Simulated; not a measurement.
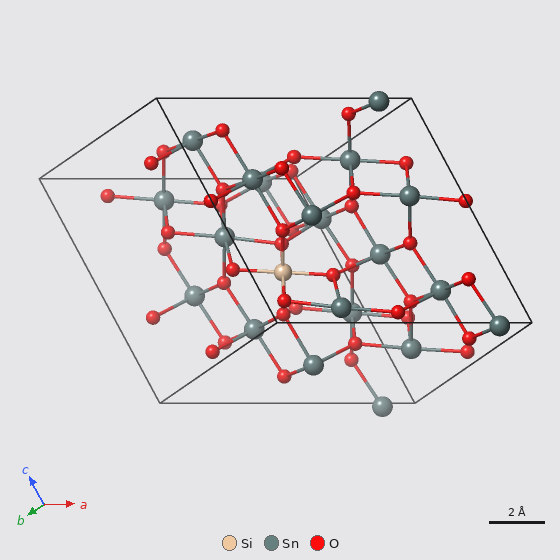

An orthographic ball-and-stick view of the structure, from a general direction. The supercell is drawn as a box. The host is SnO₂, in a cell of 48 sites, and the cell carries a charge of +1.

Name the defect and give its surroundings.

Answer. Silicon on a tin site (a substitutional impurity). It is bonded to six O in an octahedral arrangement at about 1.9 Å.

Calculation details: unnamed code, DFT PBE, scalar-relativistic, plane waves, PAW; a kinetic-energy cutoff of 420 eV, 2×2×2 k-mesh, Gaussian smearing of 0.01 eV, collinear spins.

Is a magnetic moment found?

Answer. Yes, a net moment of 1.0 μB per cell in this solution.

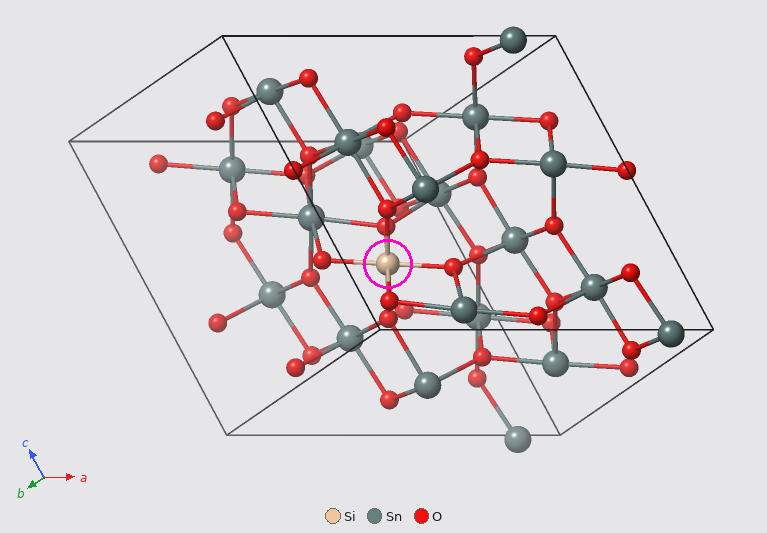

The same cell with a ring at the defect's site.

The atoms were relaxed in the host's cell with DFT PBE, scalar-relativistic, plane waves, PAW.

A run of the PBE relaxation behind this (48 atoms in its input) took 3 min of wall time on 4 threads of Intel Xeon Platinum 8488C (Sapphire Rapids), with a peak memory of 3.2 GiB. The machine was shared, and the program was a development build.
